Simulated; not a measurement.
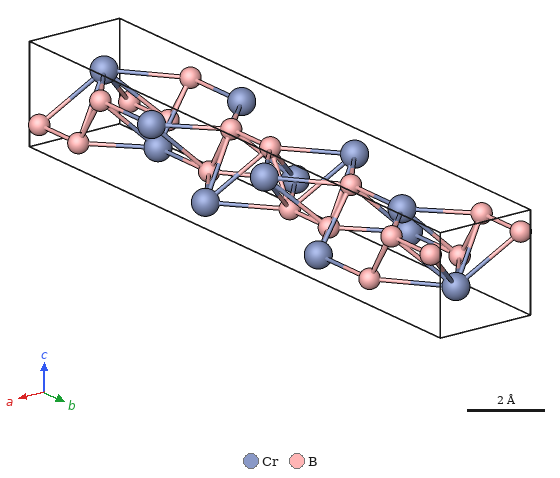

Phonons of a crystal of Cr2B3, space group Cmcm (No. 63), at the zone centre. Style: ball-and-stick. Shown: the conventional cell (2 times the calculation's cell), from a free direction. Lengths and directions refer to the drawn axes.

Level of theory: DFT PBE, scalar-relativistic, plane waves, PAW.

The input:
```yaml
crystal:
  lattice:
    - [1.471046239, -9.064566274, 0.0]
    - [1.471046239, 9.064566274, 0.0]
    - [0.0, 0.0, 2.9465992355]
  atoms:
    - { symbol: Cr, position: [0.2970755106, 0.7029244894, 0.25] }
    - { symbol: Cr, position: [0.7029244894, 0.2970755106, 0.75] }
    - { symbol: Cr, position: [0.5718657894, 0.4281342106, 0.25] }
    - { symbol: Cr, position: [0.4281342106, 0.5718657894, 0.75] }
    - { symbol: B, position: [0.9763398193, 0.0236601807, 0.25] }
    - { symbol: B, position: [0.0236601807, 0.9763398193, 0.75] }
    - { symbol: B, position: [0.1724361976, 0.8275638024, 0.25] }
    - { symbol: B, position: [0.8275638024, 0.1724361976, 0.75] }
    - { symbol: B, position: [0.8810859609, 0.1189140391, 0.25] }
    - { symbol: B, position: [0.1189140391, 0.8810859609, 0.75] }
basis:
  ecutwfc: 420
kpoints:
  mp_grid: { grid: [14, 14, 14] }
hamiltonian:
  xc: pbe
scf:
  occupations: { method: fermi_dirac, width: 0.15 }
output:
  eigenvalues: true
phonons:
  method: dfpt
  eigenvectors: true
```

Launched with:
```bash
dft run input.yaml --threads 4 --pin off --max-ram 8192MiB --backend cpu --events-out ev --progress --plain --runs-dir out
```

The frequencies depend somewhat on the k-mesh and the smearing.

List the optical modes.

The calculation's cell holds 10 atoms, so there are 27 optical modes, in 27 levels. The optical modes span 5B₁g + 5B₃g + 4B₃u + 4B₁u + 5A_g + 4B₂u. No level is unstable.

```json
{"level": "1", "symmetry": "B₁g", "frequency (cm⁻¹)": "156", "activity": "Raman-active"}
{"level": "2", "symmetry": "B₃g", "frequency (cm⁻¹)": "187", "activity": "Raman-active"}
{"level": "3", "symmetry": "B₃u", "frequency (cm⁻¹)": "194", "activity": "infrared-active"}
{"level": "4", "symmetry": "B₁u", "frequency (cm⁻¹)": "214", "activity": "infrared-active"}
{"level": "5", "symmetry": "B₁g", "frequency (cm⁻¹)": "224", "activity": "Raman-active"}
{"level": "6", "symmetry": "A_g", "frequency (cm⁻¹)": "239", "activity": "Raman-active"}
{"level": "7", "symmetry": "B₃g", "frequency (cm⁻¹)": "274", "activity": "Raman-active"}
{"level": "8", "symmetry": "B₂u", "frequency (cm⁻¹)": "282", "activity": "infrared-active"}
{"level": "9", "symmetry": "A_g", "frequency (cm⁻¹)": "308", "activity": "Raman-active"}
{"level": "10", "symmetry": "B₃u", "frequency (cm⁻¹)": "436", "activity": "infrared-active"}
{"level": "11", "symmetry": "B₁u", "frequency (cm⁻¹)": "455", "activity": "infrared-active"}
{"level": "12", "symmetry": "B₁g", "frequency (cm⁻¹)": "475", "activity": "Raman-active"}
{"level": "13", "symmetry": "B₂u", "frequency (cm⁻¹)": "478", "activity": "infrared-active"}
{"level": "14", "symmetry": "B₃g", "frequency (cm⁻¹)": "505", "activity": "Raman-active"}
{"level": "15", "symmetry": "A_g", "frequency (cm⁻¹)": "513", "activity": "Raman-active"}
{"level": "16", "symmetry": "B₁u", "frequency (cm⁻¹)": "524", "activity": "infrared-active"}
{"level": "17", "symmetry": "B₁g", "frequency (cm⁻¹)": "531", "activity": "Raman-active"}
{"level": "18", "symmetry": "B₃u", "frequency (cm⁻¹)": "539", "activity": "infrared-active"}
{"level": "19", "symmetry": "B₁g", "frequency (cm⁻¹)": "561", "activity": "Raman-active"}
{"level": "20", "symmetry": "B₃u", "frequency (cm⁻¹)": "565", "activity": "infrared-active"}
{"level": "21", "symmetry": "B₂u", "frequency (cm⁻¹)": "615", "activity": "infrared-active"}
{"level": "22", "symmetry": "A_g", "frequency (cm⁻¹)": "720", "activity": "Raman-active"}
{"level": "23", "symmetry": "B₃g", "frequency (cm⁻¹)": "835", "activity": "Raman-active"}
{"level": "24", "symmetry": "B₁u", "frequency (cm⁻¹)": "846", "activity": "infrared-active"}
{"level": "25", "symmetry": "B₂u", "frequency (cm⁻¹)": "889", "activity": "infrared-active"}
{"level": "26", "symmetry": "A_g", "frequency (cm⁻¹)": "919", "activity": "Raman-active"}
{"level": "27", "symmetry": "B₃g", "frequency (cm⁻¹)": "956", "activity": "Raman-active"}
```

The crystal is a metal, so free carriers screen the infrared response.

The displacement patterns, 6 of the levels:

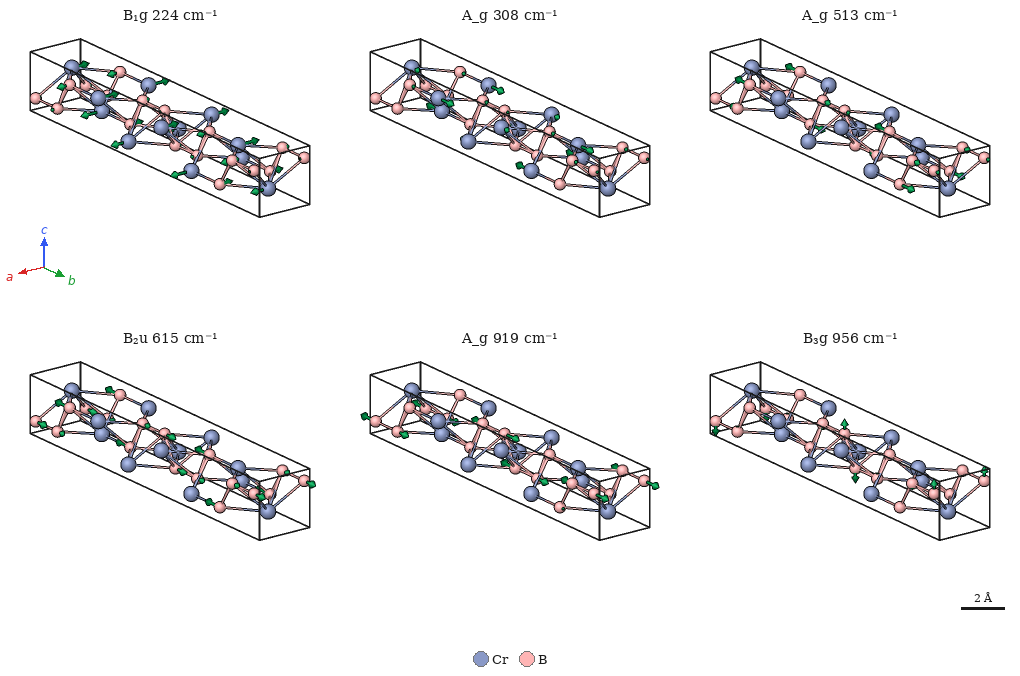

The PBE phonon run behind this took 6.8 min of wall time on 4 threads of AMD EPYC 9R45 (Zen 5), with a peak memory of 5.6 GiB. The host was shared, so the time is rough. The program was a development build.
